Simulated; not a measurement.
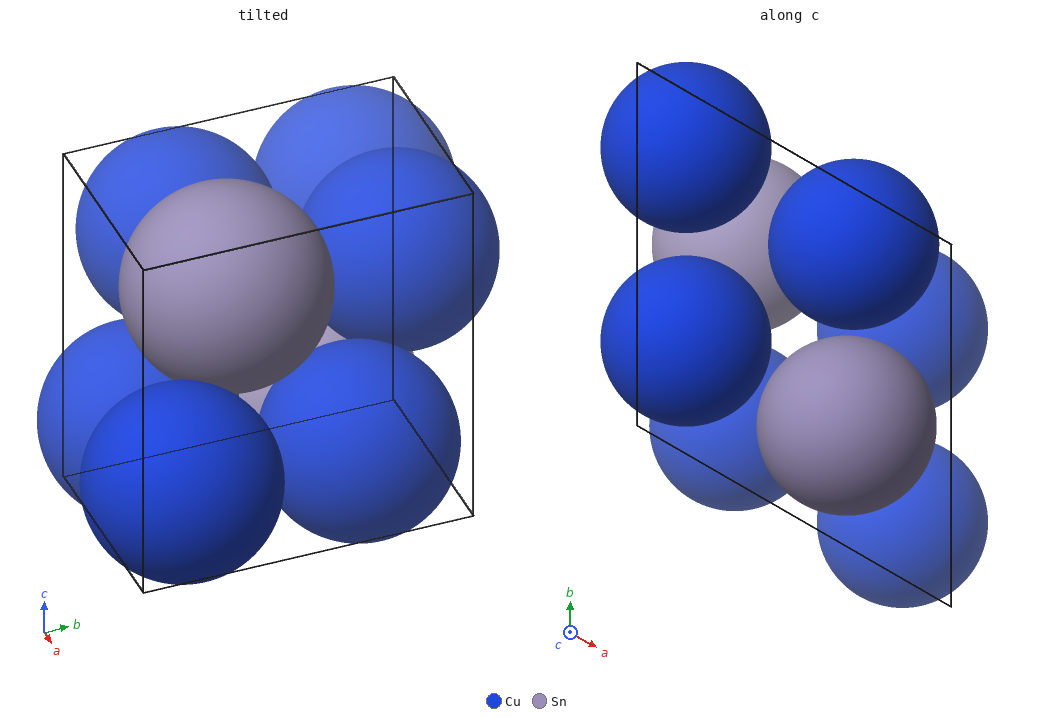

The image is a space-filling drawing of a crystal, viewed slightly off an axis and along the c axis. Atoms at the boundary of the conventional unit cell (the box) are drawn once for each face, edge or corner they touch. Cell: a = 5.593 Å, b = 5.593 Å, c = 4.316 Å, α = 90.00°, β = 90.00°, γ = 120.00°.

- The stoichiometry is Cu3Sn.
- The lattice is primitive hexagonal and the space group P6_3/mmc (No. 194).
- In the cell are 6 Cu, 2 Sn, which makes 2 formula units.
- Around each Cu lie six Cu and four Sn (about 2.6 Å to Cu, 2.8 Å to Sn). Each Sn has twelve Cu in an anticuboctahedral arrangement at about 2.8 Å.

The model was built from a structure listed in the Materials Project. A relaxation with the program, DFT PBE, scalar-relativistic, plane waves, PAW gave the geometry drawn.

Cost: the PBE cell relaxation behind this (8 atoms in its input) took 2.8 min on one thread of Intel Xeon 6975P-C (Granite Rapids), with a peak memory of 1.1 GiB. The host was shared with other jobs. The program was a development build.
